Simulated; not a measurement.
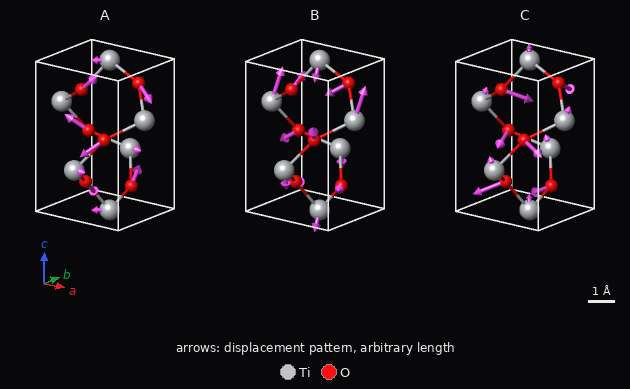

Modes of crystalline TiO₂, space group P3₁21 (No. 152), at the zone centre (one member of each degenerate set). The pink arrows are the displacements of the atoms (eigenvector over the root of the mass), of arbitrary overall length and sign. A ball-and-stick model of the cell of the calculation, seen slightly off an axis.

Theory: DFT r2SCAN, scalar-relativistic, plane waves, PAW.

Frequencies are those without the non-analytic (LO–TO) term.

Q: Which are infrared-active and which Raman-active?

A: A is A₁, Raman-active by symmetry (668 cm⁻¹). B is E, infrared- and Raman-active by symmetry (500 cm⁻¹). C is A₂, infrared-active by symmetry (236 cm⁻¹).

The r2SCAN phonon run behind this took 2.9 min (wall time) on 2 threads of AMD EPYC 9R45 (Zen 5), with a peak memory of 1.9 GiB. The host was shared with other jobs. The program was a development build.
